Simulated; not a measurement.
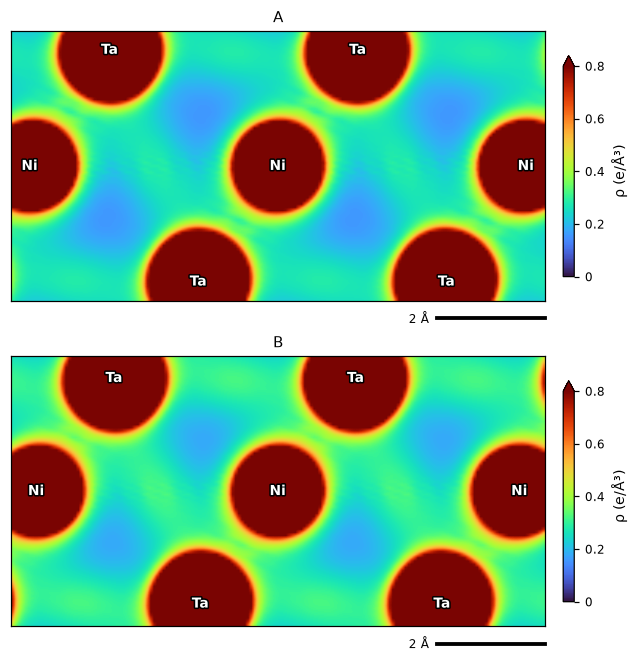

TaNi₃. The valence charge density (pseudo) of two cells that differ in size, on the (11̄0) plane of each (indices in the axes of the calculation cell), at one length scale and on one colour scale; one has 11.8 and the other 12.7 Å³ an atom.

Space group I4/mmm; the program warned that a starting moment wasn't kept; spin-polarised, but the moments vanished.

Level of theory: Kohn-Sham DFT of a periodic cell, r2SCAN, built-in PAW.

**Which is the denser cell? Describe the effect of the change.**

Panel B is the smaller cell, by 8 % in volume. From the larger cell to the smaller, Ta–Ni goes from 2.60 to 2.53 Å, and the density at its midpoint from 0.32 to 0.36 e/Å³; the pressure goes from −13 to 5 GPa.

Cost: of two timed runs behind this (r2SCAN single point; inputs of 4 atoms), the shorter took 62 s of wall time and the longer 63 s, on 2 threads of Arm Neoverse V2. The hosts were shared, and the program was a development build.
